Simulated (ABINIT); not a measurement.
## CdF₂: optical-spectrum calculation (part 2 of 2)

Continued. System: CdF₂ (3 atoms in the cell). Method: Kohn-Sham DFT of a periodic cell, LDA, PseudoDojo NC SR LDA v0.4.1 standard, no spin polarisation (ABINIT 10.8.3); cutoff 1251.72 eV, 6×6×6 k-mesh, fixed occupations. The structure derives from an entry of the Crystallography Open Database.

## What the program printed, continued
```
 ------------------------------------------------
 Atom  Sphere_radius  Integrated_density
    1        2.00000         17.11587472
    2        2.00000          6.99717288
    3        2.00000          6.99717288
================================================================================

 ----iterations are completed or convergence reached----

 Mean square residual over all n,k,spin=   78.117E-18; max=  12.085E-15
 reduced coordinates (array xred) for    3 atoms
       0.000000000000      0.000000000000      0.000000000000
       0.750000000000      0.750000000000      0.750000000000
       0.250000000000      0.250000000000      0.250000000000
 rms dE/dt=  9.6017E-31; max dE/dt=  1.5777E-30; dE/dt below (all hartree)
    1       0.000000000000      0.000000000000     -0.000000000000
    2       0.000000000000     -0.000000000000      0.000000000000
    3       0.000000000000     -0.000000000000      0.000000000000

 cartesian coordinates (angstrom) at end:
    1      0.00000000000000     0.00000000000000     0.00000000000000
    2      4.04100000004175     4.04100000004175     4.04100000004175
    3      1.34700000001392     1.34700000001392     1.34700000001392

 cartesian forces (hartree/bohr) at end:
    1      0.00000000000000     0.00000000000000    -0.00000000000000
    2      0.00000000000000    -0.00000000000000     0.00000000000000
    3      0.00000000000000    -0.00000000000000     0.00000000000000
 frms,max,avg= 1.6394014E-31 3.4434316E-31   0.000E+00  0.000E+00  0.000E+00 h/b

 cartesian forces (eV/Angstrom) at end:
    1      0.00000000000000     0.00000000000000    -0.00000000000000
    2      0.00000000000000    -0.00000000000000     0.00000000000000
    3      0.00000000000000    -0.00000000000000     0.00000000000000
 frms,max,avg= 8.4301407E-30 1.7706837E-29   0.000E+00  0.000E+00  0.000E+00 e/A
 length scales=  7.199651196399  7.199651196399  7.199651196399 bohr
              =  3.809891337000  3.809891337000  3.809891337000 angstroms
 Fermi (or HOMO) energy (hartree) =   0.09662   Average Vxc (hartree)=  -0.41889
 Eigenvalues (hartree) for nkpt=  28  k points:
 kpt#   1, nband= 17, wtk=  0.02778, kpt= -0.0833 -0.1667  0.0000 (reduced coord)
  -3.50819   -2.08167   -2.08165   -2.08165   -0.64871   -0.61138   -0.10408   -0.10408
  -0.09797   -0.06376   -0.06035    0.03507    0.05195    0.05314    0.07775    0.08070
   0.08162
 prteigrs : prtvol=0 or 1, do not print more k-points.

--- !EnergyTerms
iteration_state     : {dtset: 1, }
comment             : Components of total free energy in Hartree
kinetic             :  9.38521062294839E+01
hartree             :  6.55680959851346E+01
xc                  : -3.48787453790779E+01
Ewald energy        : -1.39421659605292E+02
psp_core            :  4.28558767706006E+00
local_psp           : -2.12242308540607E+02
non_local_psp       : -1.67030861007097E+00
total_energy        : -2.24507232243369E+02
total_energy_eV     : -6.10915301159047E+03
band_energy         : -2.22531267749635E+01
...

 Cartesian components of stress tensor (hartree/bohr^3)
  sigma(1 1)=  2.18567736E-04  sigma(3 2)=  0.00000000E+00
  sigma(2 2)=  2.18567736E-04  sigma(3 1)=  0.00000000E+00
  sigma(3 3)=  2.18567736E-04  sigma(2 1)=  0.00000000E+00

-Cartesian components of stress tensor (GPa)         [Pressure= -6.4305E+00 GPa]
- sigma(1 1)=  6.43048482E+00  sigma(3 2)=  0.00000000E+00
- sigma(2 2)=  6.43048482E+00  sigma(3 1)=  0.00000000E+00
- sigma(3 3)=  6.43048482E+00  sigma(2 1)=  0.00000000E+00

================================================================================
== DATASET  2 ==================================================================

--- !DatasetInfo
iteration_state: {dtset: 2, }
dimensions: {natom: 3, nkpt: 28, mband: 27, nsppol: 1, nspinor: 1, nspden: 1, mpw: 3955, }
cutoff_energies: {ecut:  46.0, pawecutdg:  -1.0, }
electrons: {nelect:   3.40000000E+01, charge:   0.00000000E+00, occopt:   1.00000000E+00, tsmear:   1.00000000E-02, }
meta: {optdriver: 0, ionmov: 0, optcell: 0, iscf: -2, paral_kgb: 0, }
...

 mkfilename : getden/=0, take file _DEN from output of DATASET   1.

 Exchange-correlation functional for the present dataset will be:
  LDA: Perdew-Wang 92 LSD fit to Ceperley-Alder data - ixc=7
  J.P.Perdew and Y.Wang, PRB 45, 13244 (1992)

 Real(R)+Recip(G) space primitive vectors, cartesian coordinates (Bohr,Bohr^-1):
 R(1)=  0.0000000  5.0909222  5.0909222  G(1)= -0.0982140  0.0982140  0.0982140
 R(2)=  5.0909222  0.0000000  5.0909222  G(2)=  0.0982140 -0.0982140  0.0982140
 R(3)=  5.0909222  5.0909222  0.0000000  G(3)=  0.0982140  0.0982140 -0.0982140
 Unit cell volume ucvol=  2.6388784E+02 bohr^3
 Angles (23,13,12)=  6.00000000E+01  6.00000000E+01  6.00000000E+01 degrees

 getcut: wavevector=  0.0000  0.0000  0.0000  ngfft=  45  45  45
         ecut(hartree)=     46.000   => boxcut(ratio)=   2.00169
--------------------------------------------------------------------------------

================================================================================
 Non-SCF case, kpt    1 ( -0.08333 -0.16667  0.00000), residuals and eigenvalues=
  5.89E-13  6.58E-13  8.48E-13  8.36E-13  2.44E-13  8.66E-13  1.67E-13  6.29E-13
  6.33E-13  3.82E-13  2.41E-13  2.28E-13  1.67E-13  4.29E-13  4.16E-13  6.16E-13
  7.35E-13  6.13E-13  9.41E-13  2.76E-13  5.37E-13  9.77E-13  9.74E-13  7.11E-12
  4.45E-05  2.59E-05  3.92E-04
 -3.5082E+00 -2.0817E+00 -2.0817E+00 -2.0817E+00 -6.4871E-01 -6.1138E-01
 -1.0408E-01 -1.0408E-01 -9.7968E-02 -6.3760E-02 -6.0352E-02  3.5067E-02
  5.1948E-02  5.3142E-02  7.7749E-02  8.0700E-02  8.1620E-02  2.3472E-01
  5.1412E-01  5.6378E-01  5.6386E-01  7.5694E-01  8.0563E-01  8.1400E-01
  9.2487E-01  9.4347E-01  9.5664E-01
 prteigrs : prtvol=0 or 1, do not print more k-points.

--- !ResultsGS
iteration_state: {dtset: 2, }
comment   : Summary of ground state results
lattice_vectors:
- [  0.0000000,   5.0909222,   5.0909222, ]
- [  5.0909222,   0.0000000,   5.0909222, ]
- [  5.0909222,   5.0909222,   0.0000000, ]
lattice_lengths: [   7.19965,    7.19965,    7.19965, ]
lattice_angles: [ 60.000,  60.000,  60.000, ] # degrees, (23, 13, 12)
lattice_volume:   2.6388784E+02
convergence: {deltae:  0.000E+00, res2:  0.000E+00, residm:  9.950E-13, diffor:  0.000E+00, }
etotal    :  -2.24507232E+02
entropy   :   0.00000000E+00
fermie    :   9.66171119E-02
cartesian_stress_tensor: null
pressure_GPa: null
xred      :
- [  0.0000E+00,   0.0000E+00,   0.0000E+00, Cd]
- [  7.5000E-01,   7.5000E-01,   7.5000E-01,  F]
- [  2.5000E-01,   2.5000E-01,   2.5000E-01,  F]
cartesian_forces: null
force_length_stats: {min: null, max: null, mean: null, }
...

 Integrated electronic density in atomic spheres:
 ------------------------------------------------
 Atom  Sphere_radius  Integrated_density
    1        2.00000         17.11587472
    2        2.00000          6.99717288
    3        2.00000          6.99717288
================================================================================

 ----iterations are completed or convergence reached----

 Mean square residual over all n,k,spin=   44.333E-14; max=  99.502E-14
 reduced coordinates (array xred) for    3 atoms
       0.000000000000      0.000000000000      0.000000000000
       0.750000000000      0.750000000000      0.750000000000
       0.250000000000      0.250000000000      0.250000000000

 cartesian coordinates (angstrom) at end:
    1      0.00000000000000     0.00000000000000     0.00000000000000
    2      4.04100000004175     4.04100000004175     4.04100000004175
    3      1.34700000001392     1.34700000001392     1.34700000001392
 length scales=  7.199651196399  7.199651196399  7.199651196399 bohr
              =  3.809891337000  3.809891337000  3.809891337000 angstroms
 Eigenvalues (hartree) for nkpt=  28  k points:
 kpt#   1, nband= 27, wtk=  0.02778, kpt= -0.0833 -0.1667  0.0000 (reduced coord)
  -3.50819   -2.08167   -2.08165   -2.08165   -0.64871   -0.61138   -0.10408   -0.10408
  -0.09797   -0.06376   -0.06035    0.03507    0.05195    0.05314    0.07775    0.08070
   0.08162    0.23472    0.51412    0.56378    0.56386    0.75694    0.80563    0.81400
   0.92487    0.94347    0.95664
 prteigrs : prtvol=0 or 1, do not print more k-points.

================================================================================
== DATASET  3 ==================================================================

--- !DatasetInfo
iteration_state: {dtset: 3, }
dimensions: {natom: 3, nkpt: 28, mband: 23, nsppol: 1, nspinor: 1, nspden: 1, mpw: 3955, }
cutoff_energies: {ecut:  46.0, pawecutdg:  -1.0, }
electrons: {nelect:   3.40000000E+01, charge:   0.00000000E+00, occopt:   1.00000000E+00, tsmear:   1.00000000E-02, }
meta: {optdriver: 8, wfk_task: 7, }
...

 mkfilename : getwfk/=0, take file _WFK from output of DATASET   2.

 Exchange-correlation functional for the present dataset will be:
  LDA: Perdew-Wang 92 LSD fit to Ceperley-Alder data - ixc=7
  J.P.Perdew and Y.Wang, PRB 45, 13244 (1992)

--------------------------------------------------------------------------------

 Computation of velocity matrix elements (DDK)

 Parameters extracted from the Abinit header:
    ecut:     46.0
    nkpt:    864
    mband:   27
    nsppol:  1
    nspinor: 1
    useylm:  0
    inclvkb: 2
    bmin: 1, bmax: 27
    Computing diagonal and off-diagonal matrix elements
    Between band index bmin: 1, bmax: 27

== END DATASET(S) ==============================================================
================================================================================

 -outvars: echo values of variables after computation  --------
            acell      7.1996511964E+00  7.1996511964E+00  7.1996511964E+00 Bohr
           etotal1    -2.2450723224E+02
           etotal3     0.0000000000E+00
            fcart1     0.0000000000E+00  2.0660589623E-31 -3.4434316038E-31
                       0.0000000000E+00 -1.0330294811E-31  1.7217158019E-31
                       0.0000000000E+00 -1.0330294811E-31  1.7217158019E-31
            fcart3     0.0000000000E+00  0.0000000000E+00  0.0000000000E+00
                       0.0000000000E+00  0.0000000000E+00  0.0000000000E+00
                       0.0000000000E+00  0.0000000000E+00  0.0000000000E+00
            rprim      0.0000000000E+00  7.0710678120E-01  7.0710678120E-01
                       7.0710678120E-01  0.0000000000E+00  7.0710678120E-01
                       7.0710678120E-01  7.0710678120E-01  0.0000000000E+00
           strten1     2.1856773647E-04  2.1856773647E-04  2.1856773647E-04
                       0.0000000000E+00  0.0000000000E+00  0.0000000000E+00
           strten3     0.0000000000E+00  0.0000000000E+00  0.0000000000E+00
                       0.0000000000E+00  0.0000000000E+00  0.0000000000E+00
           xangst      0.0000000000E+00  0.0000000000E+00  0.0000000000E+00
                       4.0410000000E+00  4.0410000000E+00  4.0410000000E+00
                       1.3470000000E+00  1.3470000000E+00  1.3470000000E+00
             xred      0.0000000000E+00  0.0000000000E+00  0.0000000000E+00
                       7.5000000000E-01  7.5000000000E-01  7.5000000000E-01
                       2.5000000000E-01  2.5000000000E-01  2.5000000000E-01
 Calculation completed.
```

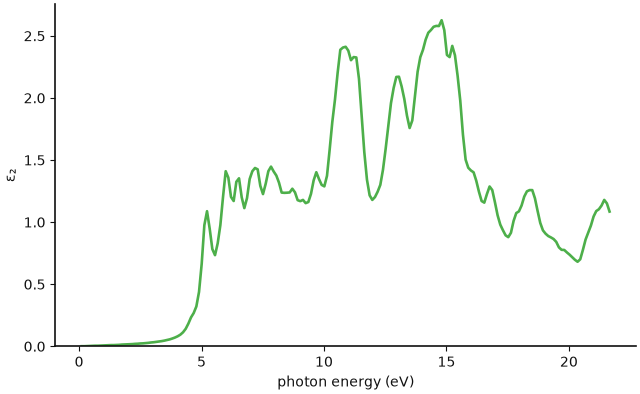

Fig. 1: Imaginary part of the dielectric function (first component that the program prints). The highest peak, 2.6, lies at 14.80 eV.

The run was set up as follows.

## The input
```
# Datasets
ndtset 3

# Pseudopotentials
pp_dirpath "./"
pseudos "Cd.upf, F.upf"

# Structure
acell 3.809891337 3.809891337 3.809891337 Angstrom
rprim
     0.0000000000     0.7071067812     0.7071067812
     0.7071067812     0.0000000000     0.7071067812
     0.7071067812     0.7071067812     0.0000000000
ntypat 2
znucl 48 9
natom 3
typat 1 2 2
xred
            0.0            0.0            0.0
            3/4            3/4            3/4
            1/4            1/4            1/4

# Plane-wave basis
ecut 46.0

# k points
ngkpt 6 6 6
nshiftk 4
shiftk
     0.5000000000     0.5000000000     0.5000000000
     0.5000000000     0.0000000000     0.0000000000
     0.0000000000     0.5000000000     0.0000000000
     0.0000000000     0.0000000000     0.5000000000
istwfk *1

# Exchange and correlation
ixc 7

# Bands and occupations
occopt 1

# SCF cycle
nstep 80
diemac 6.0

# Output
iomode 3
prteig 0
prtebands 0

# Dataset 1: ground state
nband1 17
tolvrs1 1.0e-12
prtden1 1
prtwf1 0
kptopt1 1

# Dataset 2: empty bands at fixed density
iscf2 -2
getden2 1
nband2 27
nbdbuf2 4
tolwfr2 1.0e-12
nstep2 120
prtden2 0
kptopt2 1

# Dataset 3: wave functions and velocity matrix elements in the full zone
optdriver3 8
wfk_task3 "wfk_optics_fullbz"
getwfk3 2
nband3 23
kptopt3 1
prtevk3 1
inclvkb3 2
```

## File optic.abi
```
&FILES
 ddkfile_1 = 'runo_DS3_1_EVK.nc',
 ddkfile_2 = 'runo_DS3_2_EVK.nc',
 ddkfile_3 = 'runo_DS3_3_EVK.nc',
 wfkfile = 'runo_DS3_WFK.nc'
/
&PARAMETERS
 broadening = 0.007350,
 domega = 0.002,
 maxomega = 0.8,
 scissor = 0.036749,
 tolerance = 0.002
/
&COMPUTATIONS
 num_lin_comp = 1,
 lin_comp = 11,
 num_nonlin_comp = 0
/
```

Launched with:
```bash
abinit run.abi > log 2>&1
optic optic.abi > optic.log 2>&1
```

## Results in brief

```csv
quantity,value
outcome,converged
space group (tolerance 0.01 Å),Fm-3m (225)
electrons treated,34
free energy,−6109.1530 eV
Fermi energy of the self-consistent step,2.629 eV
pressure,−6.43 GPa
largest force (length of the vector),under 0.001 eV/Å
hardware,"1 thread of Arm Neoverse V2, 24 GiB of memory available, shared host"
wall time,4.1 min
peak memory,1.6 GiB
```

## Remarks

Points of doubt noted for this run: cutoff too low for stress. The cell is under a tension of 6.4 GPa at this level, so it is not at its volume of zero pressure.
